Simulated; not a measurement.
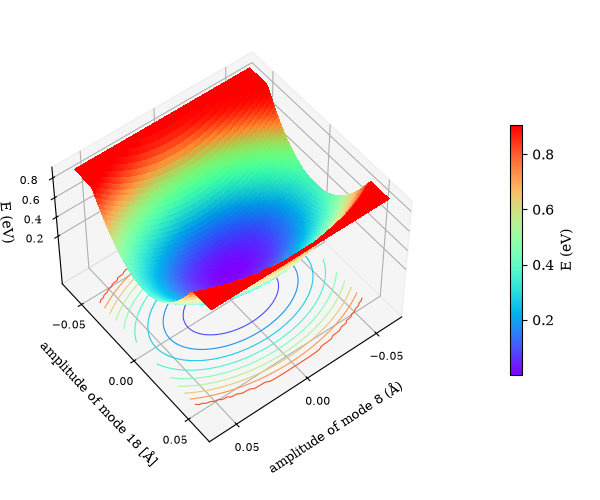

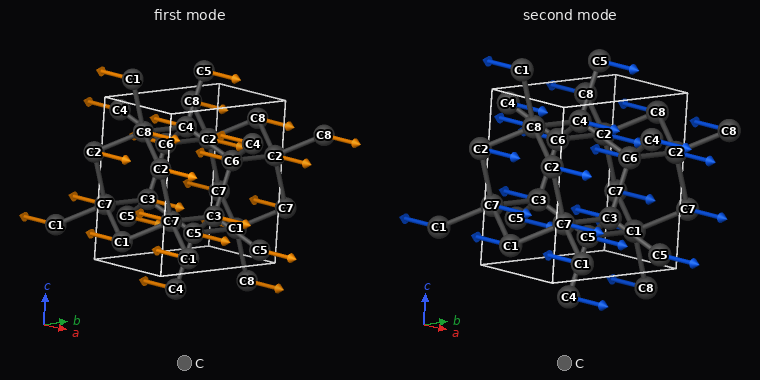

Energy landscape of C (P6_3/mmc, No. 194; 8 atoms in the cell). 
- The energy is mapped over two normal modes frozen in (zone-centre modes of the 8-atom cell of this scan, which folds in the wave vector (0, 1/2, 0) of the primitive cell).
- Coordinates scanned: (1) amplitude of mode 8 (768 cm⁻¹), largest displacement; (2) amplitude of mode 18 (1231 cm⁻¹), largest displacement.
- Nothing is relaxed (the cell and all other modes fixed).
- The scan uses an 11 × 11 grid; 36 points were computed and 85 follow by symmetry.
- Points are written as (first, second).
- All energies are given in eV per cell relative to the lowest grid point.
- Computed with DFT LDA, scalar-relativistic, plane waves, PAW. Settings: cutoff 520 eV, k-mesh 10×6×6 in the order of the run's cell vectors, gaussian smearing 0.05 eV, no spin polarisation.

In the figure: a relief with its contours projected below, the highest walls cut off. Between grid points the surface is interpolated. The second picture is the structure at the lowest point

What does the map say about the system?

The lowest grid point is at (0.000 Å, 0.000 Å). No other kind of well shows on this grid. The highest grid point, (−0.060 Å, −0.060 Å), lies 1.34 eV above the lowest. The gap on the k-mesh is 3.1 eV at the lowest point and runs from 2.7 to 3.1 eV over the map.

The whole map (36 points run) took 4 min on 2 threads of Arm Neoverse V1 (shared host).

PAW datasets: the set soft_1.
